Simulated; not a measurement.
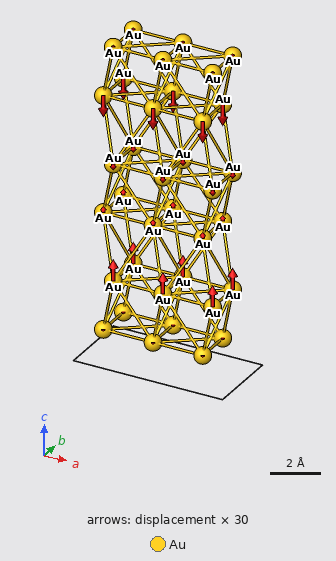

A relaxation of a slab of composition Au (cut from the P6_3/mmc phase). The starting structure is drawn; red arrows show the displacements, magnified 30 times.

The picture is a ball-and-stick view of the 3 × 2 repeat of the cell, outlined in the plane, without the vacuum, seen slightly off an axis.

Case: (0 0 1) slab, atoms relaxed. The slab is the (0 0 1) face of Au.

Computed with an electronic-structure code, DFT r2SCAN, scalar-relativistic, plane waves, PAW.

Input file:
```yaml
crystal:
  lattice:
    - [2.8902925733, 0.0, 0.0]
    - [-1.4451462866, 2.5030667928, 0.0]
    - [0.0, 0.0, 27.1617892398]
  atoms:
    - { symbol: Au, position: [0.3333333333, 0.6666666667, 0.276123194] }
    - { symbol: Au, position: [0.6666666667, 0.3333333333, 0.3656739164] }
    - { symbol: Au, position: [0.3333333333, 0.6666666667, 0.4552246388] }
    - { symbol: Au, position: [0.6666666667, 0.3333333333, 0.5447753612] }
    - { symbol: Au, position: [0.3333333333, 0.6666666667, 0.6343260836] }
    - { symbol: Au, position: [0.6666666667, 0.3333333333, 0.723876806] }
basis:
  ecutwfc: 500
kpoints:
  mp_grid: { grid: [12, 12, 1] }
hamiltonian:
  xc: r2scan
scf:
  occupations: { method: gaussian, width: 0.1 }
output:
  forces: true
  eigenvalues: true
relax:
  adjacent_minimum: "off"
  f_tol: 0.02
  max_steps: 60
efield:
  axis: 3
  dipole_correction: true
  ramp_width: 0.04
```

Launched with:
```bash
dft run input.yaml --threads 2 --pin off --max-ram 5120MiB --backend cpu --events-out ev --progress --plain --runs-dir out
```

**Describe the change and its energy.**

After 1 accepted move (2 points after the start) the energy has fallen by 5.5 meV per cell of the calculation. Largest force component: 0.17 eV/Å at the start, 0.0063 eV/Å at the end. The line search rejected the trial step at point 1 of the run, counted from 0. The largest moves relative to the structure's centre, 0.031 Å, are those of Au2 and Au5. Au2 goes along the normal (+c). The cell doesn't change. Near-neighbour distances that change, for instance: Au1–Au2 2.950 → 2.978 Å, Au2–Au3 2.950 → 2.932 Å, Au3–Au4 2.950 → 2.935 Å.

Time and hardware: the r2SCAN relaxation behind this (6 atoms in its input) took 53 s on 2 threads of Intel Xeon 6975P-C (Granite Rapids), with a peak memory of 1 GiB. The host was shared with other jobs. The program was a development build.
